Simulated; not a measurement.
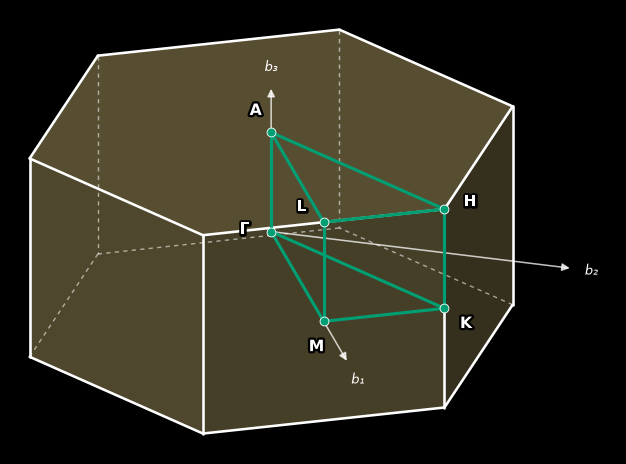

For HfTe2, coordinates from a relaxation with the program, DFT, r2SCAN+rVV10, plane waves, PAW; the starting structure was generated, so it need not be a known form of this composition: the figure shows the first Brillouin zone with its special points and a band path. Symmetry computed with spglib at a tolerance of 0.002 Å; standard conventional cell.

Labels and path follow the convention of Hinuma et al. (2017), as computed by seekpath; the arrows show the directions of the reciprocal primitive vectors b₁, b₂, b₃.

> Which Bravais lattice has this zone?

A primitive hexagonal lattice (hP; extended symbol hP2). The zone is a hexagonal prism in its combinatorial type: 8 faces (6 with 4 edges, 2 with 6 edges), 18 edges, 12 vertices.

> Write the standard path through the labelled points.

Γ–M–K–Γ–A–L–H–A | L–M | H–K

The r2SCAN+rVV10 relaxation behind this (3 atoms in its input) took 81 s of wall time on 2 threads (processor not recorded). The program was a development build.
